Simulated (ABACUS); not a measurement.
# Run report: Cu, geometry relaxation (part 1 of 3)

The run: geometry relaxation of Cu (Fm-3m, 1 atom in the cell). Method and program: Kohn-Sham DFT of a periodic cell, rPW86PBE, SPMS ONCV 1.0 PBE, no spin polarisation (ABACUS 3.10.1).

The structure derives from an entry of the Crystallography Open Database.

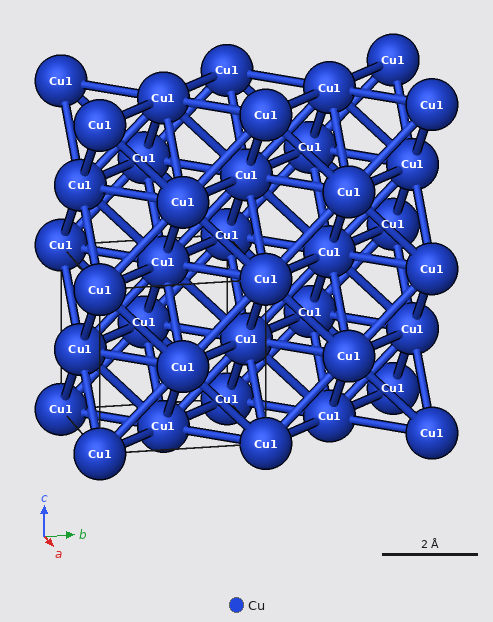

*The structure as given in the input (ball-and-stick view of the cell 4 times as large as that of the calculation, set on its symmetry axes, repeated 1 × 2 × 2, seen slightly off an axis; atoms are numbered from 1 in the order of the input).*

**Key numbers**

| quantity | value |
| --- | --- |
| outcome | converged |
| space group (tolerance 0.01 Å) | Fm-3m (225) |
| electrons treated | 19 |
| free energy | −4971.9952 eV |
| Fermi energy | 16.954 eV |
| gap on the k-point mesh | none (metallic) |
| pressure | −0.04 GPa |
| final volume | 12.45 Å³ |
| largest force (length of the vector) at the end | under 0.001 eV/Å |
| final cell | a = 2.601 Å, b = 2.601 Å, c = 2.601 Å, α = 60.00°, β = 60.00°, γ = 60.00° |
| hardware | 4 threads of Intel Xeon @ 2.50GHz (Skylake/Cascade Lake), 12 GiB of memory available, shared host |

**The input**
```
INPUT_PARAMETERS
suffix              Cu
calculation         cell-relax
basis_type          pw
pseudo_dir          ./
latname             fcc
symmetry            1
dft_functional      GGA_X_RPW86+GGA_C_PBE
ecutwfc             92
pseudo_rcut         7
nspin               1
nbands              14
ks_solver           dav
smearing_method     fd
smearing_sigma      0.00367493
scf_thr             1e-08
scf_nmax            100
mixing_type         broyden
mixing_beta         0.7
cal_force           1
cal_stress          1
relax_nmax          60
force_thr_ev        0.01
relax_method        cg
out_stru            1
stress_thr          0.5
kpar                4
```

**File STRU**
```
ATOMIC_SPECIES
Cu 63.5460 29_Cu_19_1.7_1.9_pbe_n_v1.0.upf

LATTICE_CONSTANT
6.8313599405

ATOMIC_POSITIONS
Direct

Cu
0.0
1
0.0000000000 0.0000000000 0.0000000000 1 1 1
```

**File KPT**
```
K_POINTS
0
Gamma
10 10 10 0 0 0
```

Launched with:
```bash
OMP_NUM_THREADS=1 mpirun -np 4 abacus > log
```

**Log**
```
ABACUS v3.10.1

               Atomic-orbital Based Ab-initio Computation at UStc

 ------------------------------------------------------------------------------------

 READING GENERAL INFORMATION
                           global_out_dir = OUT.Cu/
                           global_in_card = INPUT
                               pseudo_dir = ./
                              orbital_dir =
                                    DSIZE = 4
                                    GSIZE = 1

 READING UNITCELL INFORMATION
                                    ntype = 1
                  lattice constant (Bohr) = 6.83136
              lattice constant (Angstrom) = 3.615

 READING ATOM TYPE 1
                               atom label = Cu
                      L=0, number of zeta = 1
                      L=1, number of zeta = 1
                      L=2, number of zeta = 1
             number of atom for this type = 1

                        TOTAL ATOM NUMBER = 1
DIRECT COORDINATES
    atom                   x                   y                   z     mag                  vx                  vy                  vz
taud_Cu1            0.0000000000        0.0000000000        0.0000000000  0.0000        0.0000000000        0.0000000000        0.0000000000

                          Volume (Bohr^3) = 79.7006
                             Volume (A^3) = 11.8104

 Lattice vectors: (Cartesian coordinate: in unit of a_0)
                 -0.5                  +0                +0.5
                   +0                +0.5                +0.5
                 -0.5                +0.5                  +0
 Reciprocal vectors: (Cartesian coordinate: in unit of 2 pi/a_0)
                   -1                  -1                  +1
                   +1                  +1                  +1
                   -1                  +1                  -1
 The esolver type has been set to : ksdft_pw

                PAO radial cut off (Bohr) = 7

 Read in pseudopotential file is 29_Cu_19_1.7_1.9_pbe_n_v1.0.upf
                     pseudopotential type = NC
          exchange-correlation functional = PBE
                 nonlocal core correction = 1
                        valence electrons = 19
                                     lmax = 2
                           number of zeta = 4
                     number of projectors = 6
                           L of projector = 0
                           L of projector = 0
                           L of projector = 1
                           L of projector = 1
                           L of projector = 2
                           L of projector = 2
 XC functional updated to : GGA_X_RPW86+GGA_C_PBE
          exchange-correlation functional = GGA_X_RPW86+GGA_C_PBE
     initial pseudo atomic orbital number = 10

 SETUP THE ELECTRONS NUMBER
            electron number of element Cu = 19
      total electron number of element Cu = 19
            AUTOSET number of electrons:  = 19
                           occupied bands = 10
                                   NBANDS = 14
                                   NLOCAL = 9

%%%%%%%%%%%%%%%%%%%%%%%%%%%%%%%%%%%%%%%%%%%%%%%%%%%%%%%%%%%%%%%%%%%%%%%%%%%%%%%%%%%%%%%%%%%%%%%%%%%%%%%%%%
 Warning: the number of valence electrons in pseudopotential > 11 for Cu: [Ar] 3d10 4s1
 Pseudopotentials with additional electrons can yield (more) accurate outcomes, but may be less efficient.
 If you're confident that your chosen pseudopotential is appropriate, you can safely ignore this warning.
%%%%%%%%%%%%%%%%%%%%%%%%%%%%%%%%%%%%%%%%%%%%%%%%%%%%%%%%%%%%%%%%%%%%%%%%%%%%%%%%%%%%%%%%%%%%%%%%%%%%%%%%%%

 SETUP THE PLANE WAVE BASIS
 energy cutoff for charge/potential (unit:Ry) = 368
            fft grid for charge/potential = [ 30, 30, 30 ]
                        fft grid division = [ 1, 1, 1 ]
        big fft grid for charge/potential = [ 30, 30, 30 ]
                                     nbxx = 27000
                                     nrxx = 27000

 SETUP PLANE WAVES FOR CHARGE/POTENTIAL
                    number of plane waves = 9505
                         number of sticks = 595

 PARALLEL PW FOR CHARGE/POTENTIAL
     PROC   COLUMNS(POT)             PW
        1            595           9505
 --------------- sum -------------------
        1            595           9505
                            number of |g| = 148
                                  max |g| = 435
                                  min |g| = 0

----------- Double Check Mixing Parameters Begin ------------
mixing_type: broyden
mixing_beta: 0.7
mixing_gg0: 1
mixing_gg0_min: 0.1
mixing_ndim: 8
----------- Double Check Mixing Parameters End ------------

 LATTICE VECTORS: (CARTESIAN COORDINATE: IN UNIT OF A0)
                 -0.5                  +0                +0.5
                   +0                +0.5                +0.5
                 -0.5                +0.5                  +0
                       right hand lattice = 1
                                   NORM_A = 0.707107
                                   NORM_B = 0.707107
                                   NORM_C = 0.707107
                           ALPHA (DEGREE) = 60
                           BETA  (DEGREE) = 60
                           GAMMA (DEGREE) = 60

 The lattice vectors have been changed (STRU_SIMPLE.cif)

(for optimal symmetric configuration:)
                             BRAVAIS TYPE = 3
                     BRAVAIS LATTICE NAME = 03. Cubic F (face-centered)
                                    ibrav = 3
                                    IBRAV = 3
                                  BRAVAIS = FACE CENTERED CUBIC
                       LATTICE CONSTANT A = 1
Original cell was already a primitive cell.
                        ROTATION MATRICES = 48
              PURE POINT GROUP OPERATIONS = 48
                   SPACE GROUP OPERATIONS = 48
                              POINT GROUP = O_h
               POINT GROUP IN SPACE GROUP = O_h

 SETUP K-POINTS
                                    nspin = 1
                   Input type of k points = Monkhorst-Pack(Gamma)
                                   nkstot = 1000
                       right hand lattice = 1
(for reciprocal lattice: )
                             BRAVAIS TYPE = 2
                     BRAVAIS LATTICE NAME = 02. Cubic I (body-centered)
                                    ibrav = 2
                       right hand lattice = 1
(for k-lattice: )
                             BRAVAIS TYPE = 2
                     BRAVAIS LATTICE NAME = 02. Cubic I (body-centered)
                                    ibrav = 2
                       right hand lattice = 1
                        ROTATION MATRICES = 48
                               nkstot_ibz = 47
K-POINTS REDUCTION ACCORDING TO SYMMETRY
     IBZ    DIRECT_X    DIRECT_Y    DIRECT_Z  WEIGHT  ibz2bz
       1  0.00000000  0.00000000  0.00000000  0.0010       0
       2  0.10000000  0.10000000  0.10000000  0.0080       1
       3  0.20000000  0.20000000  0.20000000  0.0080       2
       4  0.30000000  0.30000000  0.30000000  0.0080       3
       5  0.40000000  0.40000000  0.40000000  0.0080       4
       6  0.50000000  0.50000000  0.50000000  0.0040       5
       7  0.10000000  0.10000000  0.00000000  0.0060      11
       8  0.20000000  0.20000000  0.10000000  0.0240      12
       9  0.30000000  0.30000000  0.20000000  0.0240      13
      10  0.40000000  0.40000000  0.30000000  0.0240      14
      11  0.50000000  0.50000000  0.40000000  0.0240      15
      12  0.50000000  0.40000000  0.40000000  0.0240      16
      13  0.40000000  0.30000000  0.30000000  0.0240      17
      14  0.30000000  0.20000000  0.20000000  0.0240      18
      15  0.10000000  0.10000000  0.20000000  0.0120      19
      16  0.20000000  0.20000000  0.00000000  0.0060      22
      17  0.30000000  0.30000000  0.10000000  0.0240      23
      18  0.40000000  0.40000000  0.20000000  0.0240      24
      19  0.50000000  0.50000000  0.30000000  0.0240      25
      20 -0.40000000  0.40000000  0.40000000  0.0240      26
      21  0.50000000  0.30000000  0.30000000  0.0240      27
      22  0.40000000  0.20000000  0.20000000  0.0120      28
      23  0.30000000  0.30000000  0.00000000  0.0060      33
      24  0.40000000  0.40000000  0.10000000  0.0240      34
      25  0.50000000  0.50000000  0.20000000  0.0240      35
      26 -0.30000000  0.40000000  0.40000000  0.0240      36
      27 -0.40000000  0.30000000  0.30000000  0.0120      37
      28  0.40000000  0.40000000  0.00000000  0.0060      44
      29  0.50000000  0.50000000  0.10000000  0.0240      45
      30 -0.20000000  0.40000000  0.40000000  0.0120      46
[... 17 further k points ...]

                               nkstot now = 47
[... K-POINTS DIRECT COORDINATES: 47 rows ...]

           k-point number in this process = 12
       minimum distributed K point number = 11
[... stars of the k points ...]

[... K-POINTS CARTESIAN COORDINATES: 12 rows ...]

[... K-POINTS DIRECT COORDINATES: 12 rows ...]

 SETUP PLANE WAVES FOR WAVE FUNCTIONS
     energy cutoff for wavefunc (unit:Ry) = 92
              fft grid for wave functions = [ 30, 30, 30 ]
                    number of plane waves = 1459
                         number of sticks = 163

 PARALLEL PW FOR WAVE FUNCTIONS
     PROC   COLUMNS(POT)             PW
        1            163           1459
 --------------- sum -------------------
        1            163           1459

 SETUP NONLOCAL PSEUDOPOTENTIALS IN PLANE WAVE BASIS
 Cu non-local projectors:
 projector 1 L=0
 projector 2 L=0
 projector 3 L=1
 projector 4 L=1
 projector 5 L=2
 projector 6 L=2
      TOTAL NUMBER OF NONLOCAL PROJECTORS = 18

 Init Non-Local PseudoPotential table :
 Init Non-Local-Pseudopotential done.

                                     npwx = 1243

 Make real space PAO into reciprocal space.
       max mesh points in Pseudopotential = 701
     dq(describe PAO in reciprocal space) = 0.01
                                    max q = 1926

 number of pseudo atomic orbitals for Cu is 4
WARNING: norm of atomic wavefunction # 3 of atomic type Cu is 0.99994, renormalized
WARNING: norm of atomic wavefunction # 4 of atomic type Cu is 0.995768, renormalized

 -------------------------------------------
 STEP OF RELAXATION : 1
 -------------------------------------------
                                 init_chg = atomic

 PW ALGORITHM --------------- ION=   1  ELEC=   1--------------------------------

 Density error is 0.207122744461
                          Error Threshold = 0.01
----------------------------------------------------------
     Energy           Rydberg                 eV
----------------------------------------------------------
 E_KohnSham     -365.3368224202      -4970.6624741289
 E_Harris       -373.1933833080      -5077.5564688875
 E_Fermi        1.4386339475         19.5736190228
----------------------------------------------------------

 PW ALGORITHM --------------- ION=   1  ELEC=   2--------------------------------

 Density error is 0.219594681363
                          Error Threshold = 0.00109011970769
----------------------------------------------------------
     Energy           Rydberg                 eV
----------------------------------------------------------
 E_KohnSham     -365.3935929755      -4971.4348771590
 E_Harris       -357.4759942194      -4863.7104195993
 E_Fermi        1.2691718337         17.2679686795
----------------------------------------------------------

 PW ALGORITHM --------------- ION=   1  ELEC=   3--------------------------------

 Density error is 0.000273407472303
                          Error Threshold = 0.00109011970769
----------------------------------------------------------
     Energy           Rydberg                 eV
----------------------------------------------------------
 E_KohnSham     -365.4330888211      -4971.9722457070
 E_Harris       -365.3117584563      -4970.3214614054
 E_Fermi        1.3325493353         18.1302638265
----------------------------------------------------------

 PW ALGORITHM --------------- ION=   1  ELEC=   4--------------------------------
```
